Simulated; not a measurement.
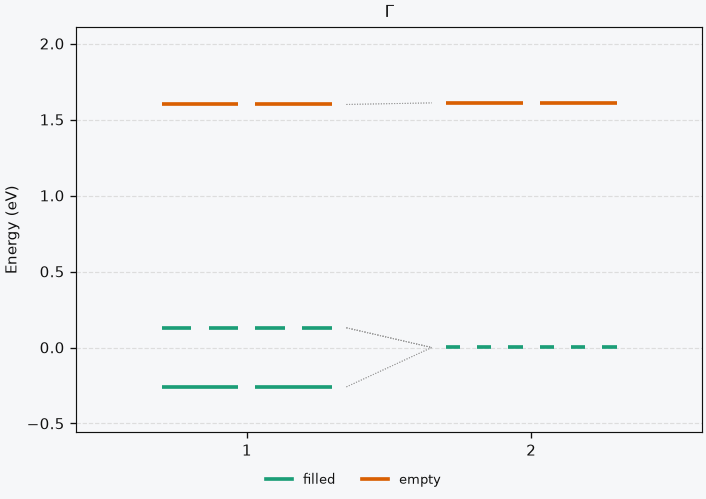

Levels at Γ, each bar one state with spin counted. Zero is the valence top without spin-orbit coupling, and the two sets are aligned on the mean of the six top valence states at Γ.

System: zincblende CuI, space group F-43m (No. 216), 2 atoms in the primitive cell; cubic a = 6.063 Å. Run without spin-orbit coupling: r2SCAN with D4 dispersion, built-in PAW, 8×8×8 k mesh, 500 eV cutoff, Methfessel-Paxton smearing of 0.05 eV. Run with it: r2SCAN, built-in PAW, 6×6×6 k mesh, 500 eV cutoff, Fermi-Dirac smearing of 0.05 eV. Neither carries moments.

> Which column includes spin-orbit coupling?

Column 1: it splits levels that are degenerate in column 2.

> How does spin-orbit coupling split the valence top at Γ?

The threefold valence top at Γ (six states with spin) splits into a fourfold level on top and a twofold one 0.39 eV below it, the split-off level.

> What happens to the direct gaps?

The vertical gap goes from 1.61 to 1.47 eV at Γ. A third of the splitting is 0.13 eV, which accounts for the change at Γ: the fourfold level rises by about that much.

The PAW data sets were made with another functional. LDA, GGA and most meta-GGA functionals understate gaps.

Timing: of two timed runs behind this (inputs of 2 atoms), the shorter needed 28 s of wall time and the longer 1.9 min, on 1 to 2 threads of Arm Neoverse V1 or Intel Xeon at 2.5 GHz (Skylake/Cascade Lake). For example: r2SCAN band structure with spin-orbit coupling, 1.9 min on 2 threads. The hosts were shared, and the program was a development build.
